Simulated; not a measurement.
**C: geometry relaxation (part 1 of 3)**

The run: geometry relaxation of C (slab, 13 atoms in the cell). Method and program: DFT PBEsol, scalar-relativistic, plane waves, PAW, spin-polarised.

The structure derives from an entry of the Crystallography Open Database. The input holds or restrains some coordinates. It belongs to a series of runs on one base structure; here: C put at a top C site.

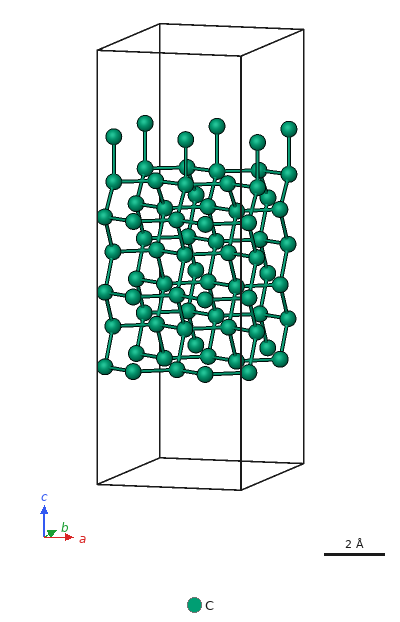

The structure as given in the input (ball-and-stick view of the 2 × 2 repeat of the cell, with the vacuum cut short, seen slightly off an axis). An atom can appear more than once, as a periodic image.

**Input file**
```yaml
crystal:
  lattice:
    - [2.5129226041, 0.0, 0.0]
    - [0.0, 3.5538092279, 0.0]
    - [0.0, 0.0, 25.2823065103]
  atoms:
    - { symbol: C, position: [0.5, 0.0, 0.3362035025] }
    - { symbol: C, position: [0.0, 0.25, 0.3362035025] }
    - { symbol: C, position: [0.0, 0.5, 0.3859007602] }
    - { symbol: C, position: [0.5, 0.75, 0.3859007602] }
    - { symbol: C, position: [0.5, 0.0, 0.4355980179] }
    - { symbol: C, position: [0.0, 0.25, 0.4355980179] }
    - { symbol: C, position: [0.0, 0.5012213657, 0.4850750696] }
    - { symbol: C, position: [0.5, 0.7487786343, 0.4850750696] }
    - { symbol: C, position: [0.5, 0.0097937661, 0.5360759102] }
    - { symbol: C, position: [0.0, 0.2402062339, 0.5360759102] }
    - { symbol: C, position: [0.0, 0.52961673, 0.5777788144] }
    - { symbol: C, position: [0.5, 0.72038327, 0.5777788144] }
    - { symbol: C, position: [0.0, 0.52961673, 0.6378999113], spin: 2.0 }
basis:
  ecutwfc: 420
kpoints:
  mp_grid: { grid: [11, 8, 1] }
hamiltonian:
  xc: pbesol
scf:
  occupations: { method: gaussian, width: 0.05 }
output:
  forces: true
  eigenvalues: true
  populations: true
  write_density: true
  write_potential: true
  elf: true
  volumetric_format: npy
magnetization:
  spin_polarized: true
relax:
  adjacent_minimum: "off"
  f_tol: 0.03
  max_steps: 70
  constraints: [{ sites: [0, 1, 2, 3, 4, 5] }]
efield:
  axis: 3
  dipole_correction: true
  ramp_width: 0.04
```

Run as:
```bash
dft run input.yaml --threads 1 --pin off --max-ram 2560MiB --backend cpu --events-out ev --progress --plain --runs-dir out
```

**What the program printed**
```
Engine: dft, aarch64-unknown-linux-gnu
Pseudopotentials: kind: paw
Pseudopotential: C, paw, valence charge 4, recommended cutoff 420 eV (normal), C.paw
Functional definition: PBEsol
  exchange = pbesol_x
  correlation = pbesol_c
Crystal: 13 atoms, lattice volume = 225.782 Å³
Basis set: ecut = 420 eV, 4403 PW (Γ), exchange–correlation on 36×48×360 points (8 copies of the dense FFT grid, shifted against one another)
Bands: 40, of which v1, the nominal top of the filled ones, is band 26 counted from 1 (25 counted from 0)
Symmetry: 2 space group operations
k-points: 30 of 88 (time reversal used)
Non-local potential: C, projectors of the file, l = 0: 2, l = 1: 2, l = 2: 1
PAW form: soft (Blöchl's): semilocal exchange-correlation on the pseudo side does not see the compensation charge
PAW frozen core: C, regenerated for the run's functional, and the local potential with it (the file was generated under x = pbe(κ = 0.804, μ = 0.2195149727645171), c = pbe(β = 0.06672455060314922))
PAW one-centre angular grid: C, 110 points (default); XC on 64 Gauss nodes
Initial density: superposition of atomic densities (neutral atoms: chi_scale 0, normalization atom)
Starting moments: Σ|m| = 2 μB on 1 of 13 sites
Initial wavefunctions: pseudopotential atomic-orbital guess
Functional: x = pbesol(κ = 0.804, μ = 0.12345679012345678), c = pbesol(β = 0.046)
SCF iter   1: F=—  HF=-3198.540609 eV  |F-HF|=—  |Δ(HF+E_count)|=         —  Δρ=4.87e-2 (↑4.87e-2 ↓4.29e-2)  dr2=1.74e1  dr2_m=8.39e-1  M=0.164 μB ∫|m|=0.643 μB  β_m=0.30  ethr=3.10e-3  p=0.000 e·Å  D=6.98e-8 V/Å  ΔV_dip=-0.00 eV  dr2_dipole=1.42e0  V_vac-E_F(+/−)=8.01/8.01 eV  ⟨swp⟩=8.9  Hψ=15107  notcnv=0  defer=169
efield: sawtooth ramp at fractional position 0.9671 (placed from the atoms, in the widest stretch of the axis that holds none; the zero of the levels goes with the place), width 0.0400; the density the first Hamiltonian is built on has a dipole p = 0.000 e·Å; the dipole correction subtracts the counter field D = 6.98e-8 V/Å, which shifts the + side's vacuum level by -0.00 eV against the − side's; the planar-averaged density in the ramp window peaks in size at 8.1e-8 e/Å³
preconditioner: auto → LDOS  [metal: Δε(μ)=0.014 eV  Ē_g=15.884 eV  σ=0.050 eV  W_gap=0.15  n_scr=34 (ndim 8)  ℏωp=17.8 eV  f_vac=0.576  D(μ)=3.38/eV (n_scr^D=12)]
spin=Collinear: LDOS preconditioning applied to the charge; magnetization (m = ρ↑ − ρ↓) channel mixes plain (no charge-response kernel on spin).
SCF iter   2: F=—  HF=-3196.326504 eV  |F-HF|=—  |Δ(HF+E_count)|=    2.21e0  Δρ=3.01e-2 (↑3.01e-2 ↓2.94e-2)  dr2=5.12e0  dr2_m=4.74e-1  M=0.122 μB ∫|m|=0.559 μB  β_m=0.30  ethr=3.10e-3  p=-0.001 e·Å  D=-8.76e-4 V/Å  ΔV_dip=0.02 eV  dr2_dipole=6.14e-3  V_vac-E_F(+/−)=7.78/7.76 eV  ⟨swp⟩=2.9  Hψ=4787  notcnv=0  defer=466  κ⁻¹=1.0e0(r=1)
SCF iter   3: F=—  HF=-3195.461216 eV  |F-HF|=—  |Δ(HF+E_count)|=   8.65e-1  Δρ=1.71e-2 (↑1.64e-2 ↓1.71e-2)  dr2=1.39e0  dr2_m=2.42e-1  M=0.151 μB ∫|m|=0.508 μB  β_m=0.30  ethr=3.10e-3  p=-0.016 e·Å  D=-1.28e-2 V/Å  ΔV_dip=0.32 eV  dr2_dipole=7.32e-2  V_vac-E_F(+/−)=7.54/7.22 eV  ⟨swp⟩=2.5  Hψ=4014  notcnv=0  defer=470  κ⁻¹=6.8e-2(r=2)
SCF iter   4: F=—  HF=-3195.301092 eV  |F-HF|=—  |Δ(HF+E_count)|=   1.60e-1  Δρ=8.96e-3 (↑8.55e-3 ↓8.96e-3)  dr2=6.98e-2  dr2_m=1.43e-1  M=0.131 μB ∫|m|=0.429 μB  β_m=0.30  ethr=2.66e-3  p=-0.039 e·Å  D=-3.16e-2 V/Å  ΔV_dip=0.80 eV  dr2_dipole=3.30e-4  V_vac-E_F(+/−)=7.30/6.50 eV  ⟨swp⟩=3.0  Hψ=4529  notcnv=0  defer=493  κ⁻¹=2.2e-3(r=3)
SCF iter   5: F=—  HF=-3195.365322 eV  |F-HF|=—  |Δ(HF+E_count)|=   6.42e-2  Δρ=6.65e-3 (↑6.65e-3 ↓6.54e-3)  dr2=2.35e-2  dr2_m=8.69e-2  M=0.111 μB ∫|m|=0.375 μB  β_m=0.30  ethr=1.34e-4  p=-0.049 e·Å  D=-3.90e-2 V/Å  ΔV_dip=0.99 eV  dr2_dipole=4.77e-4  V_vac-E_F(+/−)=7.30/6.31 eV  ⟨swp⟩=2.6  Hψ=4063  notcnv=0  defer=493  κ⁻¹=7.2e-4(r=4)
SCF iter   6: F=—  HF=-3195.407415 eV  |F-HF|=—  |Δ(HF+E_count)|=   4.21e-2  Δρ=5.25e-3 (↑5.25e-3 ↓5.01e-3)  dr2=8.54e-3  dr2_m=5.37e-2  M=0.097 μB ∫|m|=0.334 μB  β_m=0.30  ethr=4.51e-5  p=-0.056 e·Å  D=-4.46e-2 V/Å  ΔV_dip=1.13 eV  dr2_dipole=1.78e-3  V_vac-E_F(+/−)=7.25/6.12 eV  ⟨swp⟩=2.7  Hψ=3883  notcnv=0  defer=493  κ⁻¹=1.0e-4(r=5)
SCF iter   7: F=—  HF=-3195.432440 eV  |F-HF|=—  |Δ(HF+E_count)|=   2.50e-2  Δρ=4.06e-3 (↑4.05e-3 ↓4.06e-3)  dr2=1.29e-3  dr2_m=3.39e-2  M=0.078 μB ∫|m|=0.308 μB  β_m=0.39  ethr=1.64e-5  p=-0.056 e·Å  D=-4.52e-2 V/Å  ΔV_dip=1.14 eV  dr2_dipole=1.15e-4  V_vac-E_F(+/−)=7.19/6.05 eV  ⟨swp⟩=2.5  Hψ=3537  notcnv=0  defer=486
Mixer restart at iter 7: flushing history
spin-set hold released at iteration 7 (site moments contracting): the magnetisation degrees of freedom join the quasi-Newton model from the next iteration; the mixer history was flushed
SCF iter   8: F=—  HF=-3195.452654 eV  |F-HF|=—  |Δ(HF+E_count)|=   2.02e-2  Δρ=3.39e-3 (↑3.39e-3 ↓3.02e-3)  dr2=1.26e-2  dr2_m=2.10e-2  M=0.045 μB ∫|m|=0.282 μB  β_m=0.65  ethr=2.49e-6  p=-0.056 e·Å  D=-4.52e-2 V/Å  ΔV_dip=1.14 eV  dr2_dipole=5.10e-3  V_vac-E_F(+/−)=7.18/6.03 eV  ⟨swp⟩=3.1  Hψ=4170  notcnv=0  defer=484
density mixer auto → msr1: a metal under ldos (density of states about μ 0.69 of a free-electron gas's, 34 screened modes)
SCF iter   9: F=—  HF=-3195.470560 eV  |F-HF|=—  |Δ(HF+E_count)|=   1.79e-2  Δρ=2.48e-3 (↑2.48e-3 ↓2.10e-3)  dr2=1.72e-2  dr2_m=1.07e-2  M=0.021 μB ∫|m|=0.284 μB  β_m=0.82  ethr=2.49e-6  p=-0.055 e·Å  D=-4.45e-2 V/Å  ΔV_dip=1.12 eV  dr2_dipole=7.39e-3  V_vac-E_F(+/−)=7.14/6.01 eV  ⟨swp⟩=3.1  Hψ=4211  notcnv=0  defer=484
SCF iter  10: F=—  HF=-3195.506002 eV  |F-HF|=—  |Δ(HF+E_count)|=   3.54e-2  Δρ=3.06e-3 (↑2.99e-3 ↓3.06e-3)  dr2=7.02e-3  dr2_m=1.87e-2  M=0.010 μB ∫|m|=0.525 μB  β_m=0.51  ethr=2.49e-6  p=-0.054 e·Å  D=-4.36e-2 V/Å  ΔV_dip=1.10 eV  dr2_dipole=3.28e-3  V_vac-E_F(+/−)=7.04/5.94 eV  ⟨swp⟩=3.7  Hψ=5415  notcnv=0  defer=484
SCF iter  11: F=-3195.588126 eV  HF=-3195.564795 eV  |F-HF|=2.33e-2  |Δ(HF+E_count)|=   5.88e-2  Δρ=3.35e-3 (↑3.29e-3 ↓3.35e-3)  dr2=6.56e-4  dr2_m=2.27e-2  M=0.010 μB ∫|m|=0.836 μB  β_m=0.54  ethr=2.49e-6  p=-0.053 e·Å  D=-4.22e-2 V/Å  ΔV_dip=1.07 eV  dr2_dipole=3.03e-5  V_vac-E_F(+/−)=7.00/5.93 eV  ⟨swp⟩=3.9  Hψ=5608  notcnv=0  defer=484
SCF iter  12: F=-3195.631457 eV  HF=-3195.629678 eV  |F-HF|=1.78e-3  |Δ(HF+E_count)|=   6.49e-2  Δρ=1.67e-3 (↑1.55e-3 ↓1.67e-3)  dr2=3.57e-3  dr2_m=4.91e-3  M=-0.009 μB ∫|m|=1.154 μB  β_m=0.86  ethr=1.26e-6  p=-0.058 e·Å  D=-4.62e-2 V/Å  ΔV_dip=1.17 eV  dr2_dipole=3.12e-4  V_vac-E_F(+/−)=7.03/5.86 eV  ⟨swp⟩=5.0  Hψ=7058  notcnv=0  defer=486
SCF iter  13: F=-3195.634463 eV  HF=-3195.635300 eV  |F-HF|=8.38e-4  |Δ(HF+E_count)|=   5.62e-3  Δρ=1.00e-3 (↑9.64e-4 ↓1.00e-3)  dr2=2.74e-3  dr2_m=1.82e-3  M=-0.009 μB ∫|m|=1.196 μB  β_m=0.78  ethr=1.26e-6  p=-0.062 e·Å  D=-4.98e-2 V/Å  ΔV_dip=1.26 eV  dr2_dipole=3.38e-4  V_vac-E_F(+/−)=6.99/5.73 eV  ⟨swp⟩=3.6  Hψ=5668  notcnv=0  defer=491
SCF iter  14: F=-3195.636797 eV  HF=-3195.635320 eV  |F-HF|=1.48e-3  |Δ(HF+E_count)|=   2.01e-5  Δρ=9.05e-4 (↑9.05e-4 ↓9.02e-4)  dr2=3.56e-4  dr2_m=1.67e-3  M=-0.005 μB ∫|m|=1.196 μB  β_m=0.80  ethr=1.26e-6  p=-0.062 e·Å  D=-4.98e-2 V/Å  ΔV_dip=1.26 eV  dr2_dipole=1.48e-4  V_vac-E_F(+/−)=7.00/5.74 eV  ⟨swp⟩=2.6  Hψ=3683  notcnv=0  defer=488
SCF iter  15: F=-3195.638311 eV  HF=-3195.637983 eV  |F-HF|=3.29e-4  |Δ(HF+E_count)|=   2.66e-3  Δρ=5.13e-4 (↑5.07e-4 ↓5.13e-4)  dr2=2.31e-4  dr2_m=5.32e-4  M=-0.003 μB ∫|m|=1.232 μB  β_m=0.90  ethr=6.85e-7  p=-0.064 e·Å  D=-5.12e-2 V/Å  ΔV_dip=1.29 eV  dr2_dipole=9.73e-5  V_vac-E_F(+/−)=7.01/5.71 eV  ⟨swp⟩=3.3  Hψ=4120  notcnv=0  defer=488
SCF iter  16: F=-3195.638911 eV  HF=-3195.638894 eV  |F-HF|=1.71e-5  |Δ(HF+E_count)|=   9.12e-4  Δρ=2.68e-4 (↑2.66e-4 ↓2.68e-4)  dr2=1.30e-4  dr2_m=1.40e-4  M=-0.000 μB ∫|m|=1.256 μB  β_m=0.94  ethr=4.44e-7  p=-0.065 e·Å  D=-5.23e-2 V/Å  ΔV_dip=1.32 eV  dr2_dipole=3.94e-5  V_vac-E_F(+/−)=7.01/5.68 eV  ⟨swp⟩=3.2  Hψ=3938  notcnv=0  defer=488
SCF iter  17: F=-3195.639172 eV  HF=-3195.639178 eV  |F-HF|=6.91e-6  |Δ(HF+E_count)|=   2.84e-4  Δρ=8.93e-5 (↑8.93e-5 ↓7.96e-5)  dr2=2.30e-5  dr2_m=1.25e-5  M=0.003 μB ∫|m|=1.274 μB  β_m=0.89  ethr=2.49e-7  p=-0.066 e·Å  D=-5.31e-2 V/Å  ΔV_dip=1.34 eV  dr2_dipole=3.11e-6  V_vac-E_F(+/−)=7.01/5.66 eV  ⟨swp⟩=3.5  Hψ=4338  notcnv=0  defer=488
SCF iter  18: F=-3195.639194 eV  HF=-3195.639195 eV  |F-HF|=1.86e-6  |Δ(HF+E_count)|=   1.70e-5  Δρ=4.70e-5 (↑3.84e-5 ↓4.70e-5)  dr2=5.81e-6  dr2_m=3.37e-6  M=0.003 μB ∫|m|=1.276 μB  β_m=0.81  ethr=4.33e-8  p=-0.067 e·Å  D=-5.33e-2 V/Å  ΔV_dip=1.35 eV  dr2_dipole=1.07e-6  V_vac-E_F(+/−)=7.01/5.66 eV  ⟨swp⟩=33.1  Hψ=33967  notcnv=0
SCF iter  19: F=-3195.639201 eV  HF=-3195.639201 eV  |F-HF|=6.90e-8  |Δ(HF+E_count)|=   5.99e-6  Δρ=1.79e-5 (↑1.37e-5 ↓1.79e-5)  dr2=6.28e-7  dr2_m=4.72e-7  M=0.003 μB ∫|m|=1.280 μB  β_m=0.79  ethr=1.12e-8  p=-0.067 e·Å  D=-5.36e-2 V/Å  ΔV_dip=1.35 eV  dr2_dipole=6.44e-8  V_vac-E_F(+/−)=7.01/5.65 eV  ⟨swp⟩=20.1  Hψ=25313  notcnv=0
SCF iter  20: F=-3195.639202 eV  HF=-3195.639202 eV  |F-HF|=4.32e-8  |Δ(HF+E_count)|=   8.67e-7  Δρ=5.01e-6 (↑5.01e-6 ↓4.14e-6)  dr2=1.13e-7  dr2_m=3.01e-8  M=0.003 μB ∫|m|=1.279 μB  ethr=1.21e-9  p=-0.067 e·Å  D=-5.36e-2 V/Å  ΔV_dip=1.35 eV  dr2_dipole=5.52e-10  V_vac-E_F(+/−)=7.01/5.65 eV  ⟨swp⟩=16.2  Hψ=21966  notcnv=0
at 2 of the mixer's solves, the last at iteration 11, it left a direction of its history that read negative out of its fit and stepped the other way along it
SCF 1 converged in 20 iterations: F = -3195.639202 eV  dr2 = 1.13e-7
  greatest PAW one-centre occupation: 0.753 electrons in one spin orbital (limit 2), on the C atom at site 12 (counted from 0), in its partial waves of l = 0
relax step   1: F+E_penalty+E_count = -3195.63920225 eV  Δ(F+E_penalty+E_count) = +0.000e0 eV  max|allowed force component| = 4.051e0 eV/Å  Δτ_max = 0.0000 Å  (20 SCF iters, dr2 threshold 2.25e-5 eV, accepted)
Initial density: handed on by an earlier stage of this run
Starting moments: Σ|m| = 2 μB on 1 of 13 sites; this step starts from the density that it was given
Initial wavefunctions: those handed on with the density
iter 1 solved again at ethr=1.63e-4 eV; its pass at ethr=3.10e-3 eV (dr2=8.47e-2 eV) is discarded
```

Time and hardware: the PBEsol relaxation behind this (13 atoms in its input) took 14 min of wall time on one thread of Arm Neoverse V2, with a peak memory of 0.7 GiB. The host was shared, and the program was a development build.
